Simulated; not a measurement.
## Energy of SiC along a shift of atoms along one path

System: SiC (P3m1, 4 atoms in the cell).
Method: DFT r2SCAN, scalar-relativistic, plane waves, PAW, no spin polarisation.

The 6 runs differ only in the geometry, by a shift of atoms along one path in a fixed cell. The shift s is measured from run 4: Si2 moves along the Cartesian direction (0.00, 0.00, −1.00), and Si1, C3 and C4 with it in fixed proportion. The structure derives from an entry of the Crystallography Open Database.

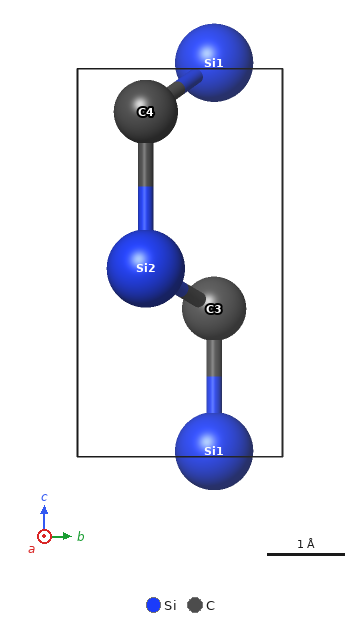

Figure 1. The structure of run 4 (ball-and-stick view of the cell of the calculation, along the a axis; atoms are numbered from 1 in the order of the input). An atom can appear more than once, as a periodic image.

**Input of run 4**
```yaml
crystal:
  lattice:
    - [3.0759982064, 0.0, 0.0]
    - [-1.5379991032, 2.6638925888, 0.0]
    - [0.0, 0.0, 5.048]
  atoms:
    - { symbol: Si, position: [0.3333333333, 0.6666666667, 0.0148573693] }
    - { symbol: Si, position: [0.6666666667, 0.3333333333, 0.4851426307] }
    - { symbol: C, position: [0.3333333333, 0.6666666667, 0.3815300739] }
    - { symbol: C, position: [0.6666666667, 0.3333333333, 0.8884699261] }
basis:
  ecutwfc: 500
kpoints:
  mp_grid: { grid: [12, 12, 6] }
hamiltonian:
  xc: r2scan
scf:
  occupations: { method: gaussian, width: 0.05 }
output:
  forces: true
  stress: true
  eigenvalues: true
```

Command:
```bash
dft run input.yaml --threads 2 --pin off --max-ram 5120MiB --backend cpu --events-out ev --progress --plain --runs-dir out
```

Run 3 differs from it as follows:
```diff
-    - { symbol: Si, position: [0.3333333333, 0.6666666667, 0.0148573693] }
-    - { symbol: Si, position: [0.6666666667, 0.3333333333, 0.4851426307] }
-    - { symbol: C, position: [0.3333333333, 0.6666666667, 0.3815300739] }
-    - { symbol: C, position: [0.6666666667, 0.3333333333, 0.8884699261] }
+    - { symbol: Si, position: [0.3333333333, 0.6666666667, 0.0059429477] }
+    - { symbol: Si, position: [0.6666666667, 0.3333333333, 0.4940570523] }
+    - { symbol: C, position: [0.3333333333, 0.6666666667, 0.3836120295] }
+    - { symbol: C, position: [0.6666666667, 0.3333333333, 0.8863879705] }
```

**Results, with one run withheld**

```tsv
run	shift s of Si2 (Å)	free energy per atom, from the lowest run given (meV)	pressure (GPa)	gap on the mesh (eV)	force along the path (eV/Å)
1	−0.1950	92.89	3.02	2.54	8.335
2	−0.1350	0.00	0.89	2.70	4.090
3	−0.0450	?	?	?	?
4	0.0000	17.28	1.28	2.70	−5.131
5	0.0150	38.49	1.77	2.70	−6.183
6	0.0300	63.67	2.35	2.62	−7.250
```

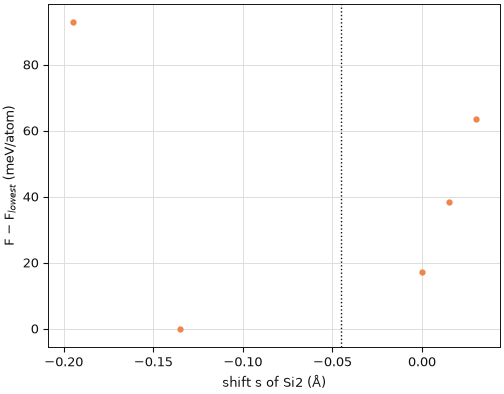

Figure 2. Free energy per atom of the runs given; the dotted line marks run 3.

What should run 3 give?

A cubic polynomial in the coordinate, fitted to the 5 runs given, misses them by at most 0.03 meV per atom. With x = s + 0.0570, it reads F = −28.248 + 308.31 x + 8597.1 x² + 14.519 x³ (meV per atom). At run 3 it gives −23.31 meV per atom, and the run itself gives −22.95. The slope of the fit gives a force −dF/ds of −2.059 eV/Å along the path (summed over the atoms that move), and the printed forces give −2.035 eV/Å. The fit has its minimum at s = −0.0749 Å. The gap on the mesh lies between 2.54 eV (run 1) and 2.70 eV (run 4); run 3 has 2.69 eV. These are gaps of this functional on this mesh, which can miss the band edges; they aren't the measured gap.

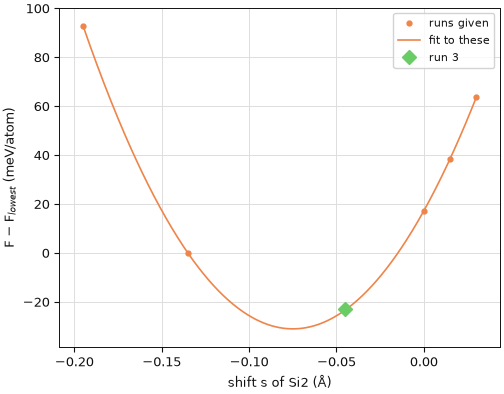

Figure 3. The fit and the withheld run.

**Output, shortened to warnings, some set-up lines, iterations and results (run 3)**
```
Basis set: ecut = 500 eV, 1099 PW (Γ), exchange–correlation on 96×96×160 points (64 copies of the dense FFT grid, shifted against one another)
Symmetry: 6 space group operations
k-points: 100 of 864 (time reversal used)
Initial density: superposition of atomic densities (neutral atoms: chi_scale 0, normalization atom), corrected by the library's trained network
[...]
SCF iter   1: F=—  HF=-1782.494989 eV  |F-HF|=—  |Δ(HF+E_count)|=         —  Δρ=5.85e-3  dr2=9.33e-3  dr2_τ=3.92e-1  ethr=1.77e-3  ⟨swp⟩=5.2  Hψ=7975  notcnv=0
SCF iter   2: F=—  HF=-1782.584324 eV  |F-HF|=—  |Δ(HF+E_count)|=   8.93e-2  Δρ=4.03e-3  dr2=3.62e-3  dr2_τ=6.94e-5  ethr=5.83e-5  ⟨swp⟩=2.0  Hψ=3203  notcnv=0
SCF iter   3: F=—  HF=-1782.584419 eV  |F-HF|=—  |Δ(HF+E_count)|=   9.56e-5  Δρ=1.36e-3  dr2=1.03e-3  dr2_τ=4.27e-5  ethr=2.26e-5  ⟨swp⟩=2.1  Hψ=2339  notcnv=0
SCF iter   4: F=—  HF=-1782.584290 eV  |F-HF|=—  |Δ(HF+E_count)|=   1.29e-4  Δρ=3.88e-4  dr2=9.32e-5  dr2_τ=8.98e-6  ethr=6.45e-6  ⟨swp⟩=2.3  Hψ=1884  notcnv=0
SCF iter   5: F=—  HF=-1782.584275 eV  |F-HF|=—  |Δ(HF+E_count)|=   1.59e-5  Δρ=8.80e-5  dr2=1.71e-6  dr2_τ=2.74e-7  ethr=5.83e-7  ⟨swp⟩=2.1  Hψ=1719  notcnv=0
SCF iter   6: F=—  HF=-1782.584275 eV  |F-HF|=—  |Δ(HF+E_count)|=   1.38e-7  Δρ=4.36e-5  dr2=6.72e-7  dr2_τ=2.10e-8  ethr=1.07e-8  ⟨swp⟩=2.0  Hψ=1986  notcnv=0
SCF iter   7: F=—  HF=-1782.584275 eV  |F-HF|=—  |Δ(HF+E_count)|=   1.06e-7  Δρ=1.91e-5  dr2=1.22e-7  dr2_τ=1.55e-9  ethr=4.20e-9  ⟨swp⟩=2.4  Hψ=1968  notcnv=0
SCF iter   8: F=-1782.584275 eV  HF=-1782.584275 eV  |F-HF|=1.63e-9  |Δ(HF+E_count)|=   1.62e-8  Δρ=5.13e-6  dr2=7.41e-9  dr2_τ=1.05e-10  ethr=6.25e-10  ⟨swp⟩=4.0  Hψ=3995  …
SCF 1 converged in 8 iterations: F = -1782.584275 eV  dr2 = 7.41e-9
SCF converged after 8 iterations
Free energy (F): -1782.584275 eV
Harris-Foulkes:  -1782.584275 eV  (|F-HF|=1.63e-9)
Internal energy: -1782.584275 eV  (E = F + TS)
E sigma→0 (E₀):  -1782.584275 eV
Fermi energy:    11.029626 eV
--- Per-component energies (eV) ---
  E_band       = 50.985059
  E_kinetic    = 272.346786
  E_local      = -209.904148  (includes V_loc(G=0)·N_el)
  E_nonlocal   = 100.720230
  E_hartree    = 66.187835
  E_xc         = -202.808511
  E_vxc        = -237.419121  (∫ρ·V_xc dr)
  E_paw        = -1240.577231  (= ΣΔE_a)
  E_vpaw       = -18.283599  (= ΣTr[D̂ρ^β])
  E_aug_tail   = 0.000017  (compensation charges beyond the density's cutoff)
  E_vtau       = 11.148433  (kinetic-family band-sum trace: ∫τ·v_τ [+ j·A + Jᵃ·Aᵃ] dr)
  E_ewald      = -568.346840
  E_core_change = -0.202413  (= ΣΔE_core)
  E_smearing   = -0.000000  (= −TS)
  E_closure    = -0.000000  (closes the sum)
  Σ components = -1782.584275   (vs F -1782.584275, Δ=0.00e0)
--- Forces (eV/Å), atoms counted from 1 ---
  atom   1  Si    -0.00000000     0.00000000    -0.26846771
  atom   2  Si     0.00000000    -0.00000000     1.71963830
  atom   3  C     -0.00000000     0.00000000    -0.62421432
  atom   4  C     -0.00000000    -0.00000000    -0.82695449
  max |Σ_I F_I| component: 1.78e-6 eV/Å
--- Stress (GPa, compression-positive) ---
        1.637366      -0.000000       0.000000
       -0.000000       1.637366      -0.000000
        0.000000      -0.000000      -2.186974
  P = ⅓ Tr σ = 0.3626 GPa (3.626 kbar)
```

Timing: 6 timed runs behind this (r2SCAN single point; inputs of 4 atoms) took 1.9 to 2.1 s of wall time each (median 2 s), on 2 threads of AMD EPYC 9R45 (Zen 5). The hosts were shared, so the times are rough. The program was a development build.
